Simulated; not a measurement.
# NaH$_{4}$BrO$_{2}$: field-gradient calculation (part 2 of 2)

Continued. System: NaH$_{4}$BrO$_{2}$ (P2₁/c, 32 atoms in the cell). Method: DFT, PBE, plane-wave PAW, default files, scalar-relativistic, no spin polarisation; cutoff 420 eV, 4×2×4 k-mesh, Fermi–Dirac smearing of 0.02 eV. The structure derives from a Materials Project entry.

The program's output, continued
```
  k-point 0: bands = ["-49.2320", "-49.2315", "-49.2313", "-49.2308", "-21.1982", "-21.1916", "-21.1884", "-21.1843", "-21.1770", "-21.1752", "-21.1711", "-21.1663", "-21.1466", "-21.1428", "-21.1416", "-21.1414", "-19.5460", "-19.5168", "-19.4850", "-19.4812", "-19.2977", "-19.2772", "-19.2527", "-19.2524", "-12.5836", "-12.5779", "-12.5387", "-12.5259", "-7.3478", "-7.3403", "-7.3099", "-7.2921", "-7.0867", "-7.0682", "-7.0558", "-7.0541", "-4.4844", "-4.4290", "-4.2644", "-4.1888", "-4.1627", "-4.1557", "-3.6934", "-3.6880", "-2.2863", "-2.2243", "-2.0154", "-1.8275", "-1.7915", "-1.7569", "-1.7434", "-1.7311", "-0.8631", "-0.8426", "-0.8319", "-0.8157", "-0.7891", "-0.7035", "-0.5897", "-0.5708", "-0.5655", "-0.4987", "-0.3888", "-0.3769", "3.8972", "5.9055", "6.0855", "6.2731", "6.7111", "6.8303", "7.4746", "7.9168", "8.0193", "8.0444", "8.3187", "8.4563", "8.5032", "8.6098", "8.6327", "8.7953", "8.8234", "9.2493", "9.3960", "9.5526", "9.6588", "9.8070", "9.9816", "10.0175", "10.1716", "10.2946", "10.3315", "10.4013", "10.9302", "11.2317", "11.4093", "11.4425"]
  k-point 1: bands = ["-49.2319", "-49.2315", "-49.2313", "-49.2309", "-21.1979", "-21.1912", "-21.1884", "-21.1819", "-21.1762", "-21.1756", "-21.1722", "-21.1679", "-21.1470", "-21.1454", "-21.1411", "-21.1401", "-19.5354", "-19.5118", "-19.4923", "-19.4871", "-19.2889", "-19.2772", "-19.2592", "-19.2567", "-12.5855", "-12.5687", "-12.5521", "-12.5339", "-7.3304", "-7.3303", "-7.2924", "-7.2747", "-7.0846", "-7.0679", "-7.0603", "-7.0549", "-4.4271", "-4.3377", "-4.2436", "-4.1892", "-4.1620", "-4.1448", "-3.7720", "-3.7681", "-2.2259", "-2.1725", "-2.0396", "-1.9029", "-1.8067", "-1.7968", "-1.7768", "-1.7337", "-0.9932", "-0.9351", "-0.8437", "-0.7934", "-0.7085", "-0.7083", "-0.6134", "-0.5877", "-0.5395", "-0.5309", "-0.4693", "-0.3829", "4.4050", "6.0852", "6.1506", "6.2179", "6.9500", "6.9693", "7.4856", "7.6105", "7.7827", "8.1353", "8.2326", "8.2428", "8.3866", "8.6531", "8.8019", "8.9950", "9.0155", "9.2994", "9.4024", "9.4906", "9.6822", "9.6894", "9.7588", "9.8624", "10.1482", "10.1889", "10.4383", "10.5417", "10.7453", "10.9635", "11.3589", "11.4060"]
  k-point 2: bands = ["-49.2317", "-49.2317", "-49.2311", "-49.2311", "-21.1953", "-21.1953", "-21.1829", "-21.1829", "-21.1758", "-21.1758", "-21.1713", "-21.1713", "-21.1471", "-21.1471", "-21.1401", "-21.1401", "-19.5123", "-19.5123", "-19.4996", "-19.4996", "-19.2738", "-19.2738", "-19.2683", "-19.2683", "-12.5750", "-12.5750", "-12.5521", "-12.5521", "-7.3154", "-7.3154", "-7.2672", "-7.2672", "-7.0738", "-7.0738", "-7.0615", "-7.0615", "-4.3024", "-4.3024", "-4.2132", "-4.2132", "-4.1085", "-4.1085", "-3.8853", "-3.8853", "-2.1038", "-2.1038", "-2.0352", "-2.0352", "-1.8546", "-1.8546", "-1.7818", "-1.7818", "-1.0257", "-1.0257", "-0.8187", "-0.8187", "-0.7159", "-0.7159", "-0.6882", "-0.6882", "-0.5218", "-0.5218", "-0.4006", "-0.4006", "5.4270", "5.4270", "6.3578", "6.3578", "7.1837", "7.1837", "7.4441", "7.4441", "7.8632", "7.8632", "8.1389", "8.1389", "8.6288", "8.6288", "8.8209", "8.8209", "8.9549", "8.9549", "9.2610", "9.2610", "9.7275", "9.7275", "10.0243", "10.0243", "10.2740", "10.2740", "10.5942", "10.5942", "10.6883", "10.6883", "11.2966", "11.2966"]
  k-point 19: bands = ["-49.2317", "-49.2317", "-49.2311", "-49.2311", "-21.1948", "-21.1948", "-21.1846", "-21.1846", "-21.1735", "-21.1735", "-21.1729", "-21.1729", "-21.1466", "-21.1466", "-21.1405", "-21.1405", "-19.5085", "-19.5085", "-19.5012", "-19.5012", "-19.2902", "-19.2902", "-19.2532", "-19.2532", "-12.5980", "-12.5980", "-12.5355", "-12.5355", "-7.3147", "-7.3147", "-7.2802", "-7.2802", "-7.0561", "-7.0561", "-7.0418", "-7.0418", "-4.3411", "-4.3411", "-4.2483", "-4.2483", "-4.2041", "-4.2041", "-3.6853", "-3.6853", "-2.1867", "-2.1867", "-2.0750", "-2.0750", "-1.8119", "-1.8119", "-1.7501", "-1.7501", "-1.0171", "-1.0171", "-0.9325", "-0.9325", "-0.7285", "-0.7285", "-0.5460", "-0.5460", "-0.5390", "-0.5390", "-0.3768", "-0.3768", "5.6705", "5.6705", "6.2191", "6.2191", "6.7551", "6.7551", "7.6039", "7.6039", "7.8106", "7.8106", "8.1944", "8.1944", "8.5605", "8.5605", "8.7076", "8.7076", "9.0107", "9.0107", "9.0502", "9.0502", "9.6373", "9.6373", "10.0420", "10.0420", "10.2985", "10.2985", "10.7075", "10.7075", "10.8678", "10.8678", "11.4177", "11.4177"]
--- Löwdin populations: 32 sites ---
  site symbol       q [e]
     0     Na      8.2782
     1     Na      8.2782
     2     Na      8.2782
     3     Na      8.2782
     4      H      0.6333
     5      H      0.6333
     6      H      0.6333
     7      H      0.6333
     8      H      0.6341
     9      H      0.6341
    10      H      0.6341
    11      H      0.6341
    12      H      0.6004
    13      H      0.6004
    14      H      0.6004
    15      H      0.6004
    16      H      0.6305
    17      H      0.6305
    18      H      0.6305
    19      H      0.6305
    20     Br      7.5541
    21     Br      7.5541
    22     Br      7.5541
    23     Br      7.5541
    24      O      6.7353
    25      O      6.7256
    26      O      6.7256
    27      O      6.7256
    28      O      6.7353
    29      O      6.7353
    30      O      6.7353
    31      O      6.7256
  spilling = 0.006515 (of n_electrons = 128.000000)
```

File populations.tsv
```
# site	symbol	l	j	q
# orbitals = lowdin
# n_electrons = 128.000000
# spilling = 0.006515
0	Na	0_2S	-	1.994717
0	Na	0_3S	-	0.285176
0	Na	1_2P	-	5.998330
1	Na	0_2S	-	1.994717
1	Na	0_3S	-	0.285176
1	Na	1_2P	-	5.998330
2	Na	0_2S	-	1.994717
2	Na	0_3S	-	0.285176
2	Na	1_2P	-	5.998330
3	Na	0_2S	-	1.994717
3	Na	0_3S	-	0.285176
3	Na	1_2P	-	5.998330
4	H	0_1S	-	0.633258
5	H	0_1S	-	0.633258
6	H	0_1S	-	0.633258
7	H	0_1S	-	0.633258
8	H	0_1S	-	0.634121
9	H	0_1S	-	0.634121
10	H	0_1S	-	0.634121
11	H	0_1S	-	0.634121
12	H	0_1S	-	0.600446
13	H	0_1S	-	0.600446
14	H	0_1S	-	0.600446
15	H	0_1S	-	0.600446
16	H	0_1S	-	0.630515
17	H	0_1S	-	0.630515
18	H	0_1S	-	0.630515
19	H	0_1S	-	0.630515
20	Br	0_4S	-	1.911618
20	Br	1_4P	-	5.642488
21	Br	0_4S	-	1.911618
21	Br	1_4P	-	5.642488
22	Br	0_4S	-	1.911618
22	Br	1_4P	-	5.642488
23	Br	0_4S	-	1.911618
23	Br	1_4P	-	5.642488
24	O	0_2S	-	1.644177
24	O	1_2P	-	5.091126
25	O	0_2S	-	1.644003
25	O	1_2P	-	5.081549
26	O	0_2S	-	1.644003
26	O	1_2P	-	5.081549
27	O	0_2S	-	1.644003
27	O	1_2P	-	5.081549
28	O	0_2S	-	1.644177
28	O	1_2P	-	5.091126
29	O	0_2S	-	1.644177
29	O	1_2P	-	5.091126
30	O	0_2S	-	1.644177
30	O	1_2P	-	5.091126
31	O	0_2S	-	1.644003
31	O	1_2P	-	5.081549
```

File rho_z.tsv
```
# z_ang	rho[e/angstrom^3]
# format = dft-planar-average/11
# lattice	6.643697000	0.000000000	0.000000000
# lattice	0.000000000	10.471203000	0.000000000
# lattice	-2.705807000	0.000000000	6.239012000
# sites	32
# site	11	-2.501412559	6.991863081	5.969043712
# site	11	6.439302559	3.479339919	0.269968288
# site	11	5.086399059	1.756261581	3.389474288
# site	11	-1.148509059	8.714941419	2.849537712
# site	1	-0.780960315	10.078731840	5.397768578
# site	1	3.365946815	4.843130340	3.960749422
# site	1	4.718850315	0.392471160	0.841243422
# site	1	0.571943185	5.628072660	2.278262578
# site	1	0.435089713	0.164942390	4.585586474
# site	1	2.149896787	5.400543890	4.772931526
# site	1	3.502800287	10.306260610	1.653425526
# site	1	1.787993213	5.070659110	1.466080474
# site	1	2.680256830	8.268198014	3.647095572
# site	1	-0.095270330	3.032596514	5.711422428
# site	1	1.257633170	2.203004986	2.591916428
# site	1	4.033160330	7.438606486	0.527589572
# site	1	4.543012652	6.260606619	1.390363824
# site	1	0.747780848	1.025005119	1.729142176
# site	1	-0.605122652	4.210596381	4.848648176
# site	1	3.190109152	9.446197881	4.509869824
# site	35	1.419468782	9.271056539	1.311340498
# site	35	3.871324718	4.035455039	1.808165502
# site	35	2.518421218	1.200146461	4.927671502
# site	35	0.066565282	6.435747961	4.430846498
# site	8	4.446060559	0.112356008	1.748782586
# site	8	-0.839434644	3.289884443	5.129035614
# site	8	0.513468856	1.945717057	2.009529614
# site	8	4.777324644	7.181318557	1.109976386
# site	8	0.844732941	5.347957508	1.370723414
# site	8	-0.508170559	10.358846992	4.490229414
# site	8	3.093157059	5.123245492	4.868288586
# site	8	3.424421144	8.525485943	4.229482386
0.000000	2.513055e-1
0.141677	2.499260e-1
0.283354	2.459551e-1
0.425031	2.379444e-1
0.566707	2.256069e-1
0.708384	2.190092e-1
0.850061	2.330785e-1
0.991738	2.703419e-1
1.133415	3.194052e-1
1.275092	3.671396e-1
1.416769	4.042541e-1
1.558446	4.250917e-1
1.700122	4.310007e-1
1.841799	4.250917e-1
1.983476	4.042541e-1
2.125153	3.671396e-1
2.266830	3.194052e-1
2.408507	2.703419e-1
2.550184	2.330785e-1
2.691861	2.190092e-1
2.833537	2.256069e-1
2.975214	2.379444e-1
3.116891	2.459551e-1
3.258568	2.499260e-1
3.400245	2.513055e-1
3.541922	2.499260e-1
3.683599	2.459551e-1
3.825276	2.379444e-1
3.966952	2.256069e-1
4.108629	2.190092e-1
4.250306	2.330785e-1
4.391983	2.703419e-1
4.533660	3.194052e-1
4.675337	3.671396e-1
4.817014	4.042541e-1
4.958691	4.250917e-1
5.100367	4.310007e-1
5.242044	4.250917e-1
5.383721	4.042541e-1
5.525398	3.671396e-1
5.667075	3.194052e-1
5.808752	2.703419e-1
5.950429	2.330785e-1
6.092105	2.190092e-1
6.233782	2.256069e-1
6.375459	2.379444e-1
6.517136	2.459551e-1
6.658813	2.499260e-1
```

File v_z.tsv
```
# z_ang	v_es[eV]	v_tot[eV]
# format = dft-planar-average/11
# xc	pbe
# density_cutoff_ev	1680
# datasets	Na=:simpson_from_first_knot:soft	H=:simpson_from_first_knot:soft	Br=:simpson_from_first_knot:soft	O=:simpson_from_first_knot:soft
# lattice	6.643697000	0.000000000	0.000000000
# lattice	0.000000000	10.471203000	0.000000000
# lattice	-2.705807000	0.000000000	6.239012000
# sites	32
# site	11	-2.501412559	6.991863081	5.969043712
# site	11	6.439302559	3.479339919	0.269968288
# site	11	5.086399059	1.756261581	3.389474288
# site	11	-1.148509059	8.714941419	2.849537712
# site	1	-0.780960315	10.078731840	5.397768578
# site	1	3.365946815	4.843130340	3.960749422
# site	1	4.718850315	0.392471160	0.841243422
# site	1	0.571943185	5.628072660	2.278262578
# site	1	0.435089713	0.164942390	4.585586474
# site	1	2.149896787	5.400543890	4.772931526
# site	1	3.502800287	10.306260610	1.653425526
# site	1	1.787993213	5.070659110	1.466080474
# site	1	2.680256830	8.268198014	3.647095572
# site	1	-0.095270330	3.032596514	5.711422428
# site	1	1.257633170	2.203004986	2.591916428
# site	1	4.033160330	7.438606486	0.527589572
# site	1	4.543012652	6.260606619	1.390363824
# site	1	0.747780848	1.025005119	1.729142176
# site	1	-0.605122652	4.210596381	4.848648176
# site	1	3.190109152	9.446197881	4.509869824
# site	35	1.419468782	9.271056539	1.311340498
# site	35	3.871324718	4.035455039	1.808165502
# site	35	2.518421218	1.200146461	4.927671502
# site	35	0.066565282	6.435747961	4.430846498
# site	8	4.446060559	0.112356008	1.748782586
# site	8	-0.839434644	3.289884443	5.129035614
# site	8	0.513468856	1.945717057	2.009529614
# site	8	4.777324644	7.181318557	1.109976386
# site	8	0.844732941	5.347957508	1.370723414
# site	8	-0.508170559	10.358846992	4.490229414
# site	8	3.093157059	5.123245492	4.868288586
# site	8	3.424421144	8.525485943	4.229482386
0.000000	3.020275e0	-2.782146e0
0.141677	3.027316e0	-2.819686e0
0.283354	3.010781e0	-2.979569e0
0.425031	2.954311e0	-3.281604e0
0.566707	2.707405e0	-3.855636e0
0.708384	2.297525e0	-4.657245e0
0.850061	1.740822e0	-5.659797e0
0.991738	1.095013e0	-6.783170e0
1.133415	3.350364e-1	-8.025060e0
1.275092	-6.008406e-1	-9.410519e0
1.416769	-1.527565e0	-1.070772e1
1.558446	-2.290231e0	-1.171983e1
1.700122	-2.585130e0	-1.210448e1
1.841799	-2.290231e0	-1.171983e1
1.983476	-1.527565e0	-1.070772e1
2.125153	-6.008406e-1	-9.410519e0
2.266830	3.350364e-1	-8.025060e0
2.408507	1.095013e0	-6.783170e0
2.550184	1.740822e0	-5.659797e0
2.691861	2.297525e0	-4.657245e0
2.833537	2.707405e0	-3.855636e0
2.975214	2.954311e0	-3.281604e0
3.116891	3.010781e0	-2.979569e0
3.258568	3.027316e0	-2.819686e0
3.400245	3.020275e0	-2.782146e0
3.541922	3.027316e0	-2.819686e0
3.683599	3.010781e0	-2.979569e0
3.825276	2.954311e0	-3.281604e0
3.966952	2.707405e0	-3.855636e0
4.108629	2.297525e0	-4.657245e0
4.250306	1.740822e0	-5.659797e0
4.391983	1.095013e0	-6.783170e0
4.533660	3.350364e-1	-8.025060e0
4.675337	-6.008406e-1	-9.410519e0
4.817014	-1.527565e0	-1.070772e1
4.958691	-2.290231e0	-1.171983e1
5.100367	-2.585130e0	-1.210448e1
5.242044	-2.290231e0	-1.171983e1
5.383721	-1.527565e0	-1.070772e1
5.525398	-6.008406e-1	-9.410519e0
5.667075	3.350364e-1	-8.025060e0
5.808752	1.095013e0	-6.783170e0
5.950429	1.740822e0	-5.659797e0
6.092105	2.297525e0	-4.657245e0
6.233782	2.707405e0	-3.855636e0
6.375459	2.954311e0	-3.281604e0
6.517136	3.010781e0	-2.979569e0
6.658813	3.027316e0	-2.819686e0
```

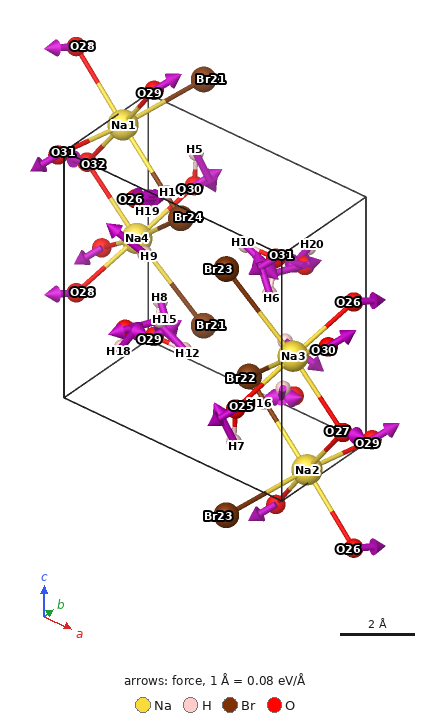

Figure 1. Forces on the atoms as pink arrows (ball-and-stick view of the cell of the calculation, seen slightly off an axis; bonded neighbours outside the cell are drawn too; atoms are numbered from 1 in the order of the input); the smallest are left out. The largest act on H13, H14, H15, H16 (0.12 eV/Å); H9, H10, H11, H12 (0.11 eV/Å); H5, H6, H7, H8, H17, H18 and 2 more (0.10 eV/Å); O26, O27, O28, O32 (0.08 eV/Å), among others. The geometry is not a stationary point of this energy.

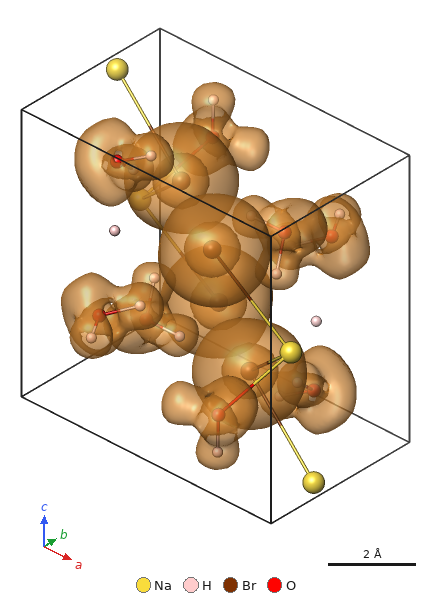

Figure 2. Isosurface of the electron localisation function at 0.75 (orange), seen slightly off an axis. Core shells and regions of very low density are left out. Sticks mark near contacts. The outline is the cell set on symmetry axes. Along the contacts the grid gives the following. O–H (0.98 Å): the ELF climbs to about 1 towards the hydrogen, as it does in any bond to H (a covalent bond by its length). Na–O (2.41 Å): the ELF is about 0.15 at the midpoint (a closed-shell, largely ionic contact). The plotted fields are those of the smooth pseudo-waves, so they aren't physical inside the PAW spheres.

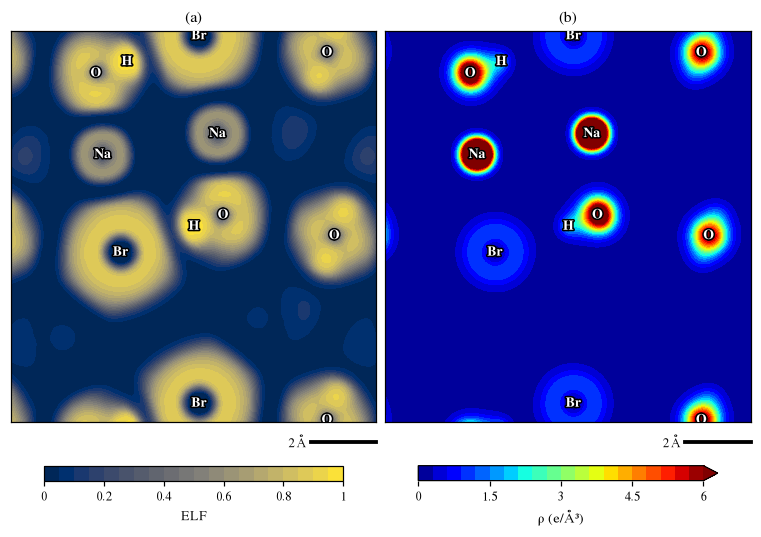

Figure 3. (a) ELF; (b) valence charge density (pseudo) on the (101) plane of the conventional cell. The section cuts through Na, H, Br and O sites. Away from the nuclei the density in this plane falls to 0.003 e/Å³ at its lowest. The strong features right at Na lie inside the PAW spheres (semicore, d or f shells) and say nothing about bonding.

Cost: a run of the calculation behind this (32 atoms in its input) took 95 s of wall time on one thread of Arm Neoverse V1. Command: `dft run input.yaml --threads 1 --pin off --max-ram 2560MiB --backend cpu --events-out ev --progress --plain --runs-dir out`. The host was shared, so the time is rough. The program was a development build.
